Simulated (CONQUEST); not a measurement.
**A series of single points on HfPbO3**

System: HfPbO3 (Pm-3m, 5 atoms in the cell).
Method: Kohn-Sham DFT of a periodic cell, PBE, PseudoDojo NC PBE, no spin polarisation (CONQUEST 1.3).

The 7 runs differ only in the geometry, by an even scaling of the cell at fixed fractional positions. The structure derives from a Materials Project entry.

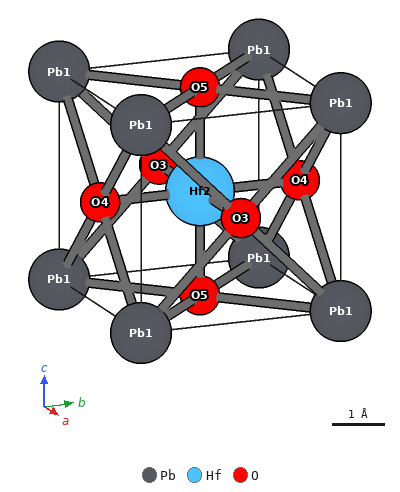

Figure 1. The structure of run 4 (ball-and-stick view of the cell of the calculation, seen slightly off an axis; atoms are numbered from 1 in the order of the input).

## Input of run 4
```
IO.Title HfPbO3
IO.Coordinates coords.dat
IO.FractionalAtomicCoords T
IO.Iprint 2
IO.Iprint_init 1
General.NumberOfSpecies 3
General.PseudopotentialType hamann
AtomMove.TypeOfRun static
AtomMove.FullStress T
Grid.PointsAlongX 48
Grid.PointsAlongY 48
Grid.PointsAlongZ 48
DM.SolutionMethod diagon
Diag.MPMesh T
Diag.GammaCentred T
Diag.MPMeshX 7
Diag.MPMeshY 7
Diag.MPMeshZ 7
Diag.kT 0.00183747
minE.SCTolerance 1e-6
SC.MaxIters 100
IO.AtomChargeOutput T
%block ChemicalSpeciesLabel
1 207.200 Pb
2 178.490 Hf
3 16.000 O
%endblock
```

Command:
```bash
OMP_NUM_THREADS=1 Conquest
```

Lattice vectors (Å) and fractional positions of run 4:
```
   4.155481    0.000000    0.000000
   0.000000    4.155481    0.000000
   0.000000    0.000000    4.155481
Pb  0.000000  0.000000  0.000000
Hf  0.500000  0.500000  0.500000
O   0.000000  0.500000  0.500000
O   0.500000  0.000000  0.500000
O   0.500000  0.500000  0.000000
```

Run 5 has the same physical settings and fractional positions; its lattice vectors (Å) are:
```
   4.183002    0.000000    0.000000
   0.000000    4.183002    0.000000
   0.000000    0.000000    4.183002
```

## Results, with one run withheld

```csv
run,volume per atom (Å³),"free energy per atom, from the lowest run given (meV)",pressure (GPa),gap on the mesh (eV)
1,13.490,29.33,12.33,2.88
2,13.777,11.80,7.21,2.80
3,14.064,2.78,3.07,2.72
4,14.351,0.00,0.20,2.64
5,14.638,?,?,?
6,14.925,11.12,−6.46,2.49
7,15.212,25.16,−9.19,2.42
```

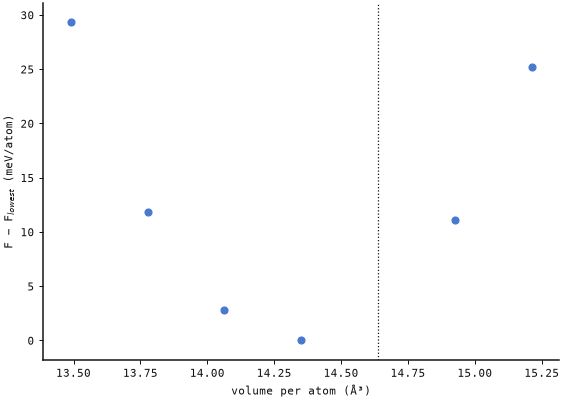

Figure 2. Free energy per atom of the runs given; the dotted line marks run 5.

Fit the runs given and predict run 5.

A cubic polynomial in V^(−2/3) (the Birch–Murnaghan form), fitted to the 6 runs given, misses them by at most 0.40 meV per atom. With x = V^(−2/3) − 0.16988 Å⁻², it reads F = −0.15118 + 547.32 x + 5.9259e+05 x² + 1.0551e+05 x³ (meV per atom). At run 5 it gives 2.87 meV per atom, and the run itself gives 2.46. The slope of the fit gives a pressure −dF/dV of −3.33 GPa there, and the run prints −3.08 GPa. The two needn't agree exactly: the fit is approximate, and the printed stress carries an error of its own. The fit has its minimum at 14.340 Å³ per atom, where V d²F/dV² gives 169 GPa: the bulk modulus at this level, since symmetry fixes the shape and the positions. The gap on the mesh goes, without turning, from 2.88 eV in run 1 to 2.42 eV in run 7; run 5 has 2.57 eV. These are gaps of this functional on this mesh, which can miss the band edges; they aren't the measured gap.

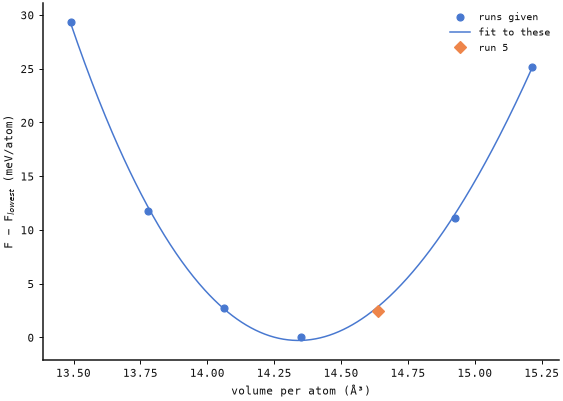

Figure 3. The fit and the withheld run.

## Some lines of the output (run 5)
```
[...]
      Using Fermi-Dirac smearing
          DFT Total Energy                 :      -176.114216212520603 Ha
          DFT Total Energy                 :      -176.340325664537659 Ha
          DFT Total Energy                 :      -176.555847711857041 Ha
          DFT Total Energy                 :      -176.551228573579408 Ha
          DFT Total Energy                 :      -176.556250499434441 Ha
          DFT Total Energy                 :      -176.556248074219980 Ha
          DFT Total Energy                 :      -176.556253614241598 Ha
          DFT Total Energy                 :      -176.556253644841775 Ha
      |* DFT total energy        =      -176.556253644841775 Ha
    force: Average pressure:     -3.07685150 GPa
```

Notes: Further notes kept with the run: readDiagInfo: matrix size is a prime number 53; readDiagInfo: prime: set block_size_c = block_size_r = 1. Points of doubt noted for this run: small atomic basis. Spin–orbit coupling is left out, which matters for Hf and Pb. With a small basis of atomic orbitals these values can differ much from converged plane-wave results.

Cost: 7 timed runs behind this (PBE equation of state) took 63 to 70 s of wall time each (median 66 s), on one thread of Intel Xeon Platinum 8488C (Sapphire Rapids). The hosts were shared with other jobs, which can slow a run.
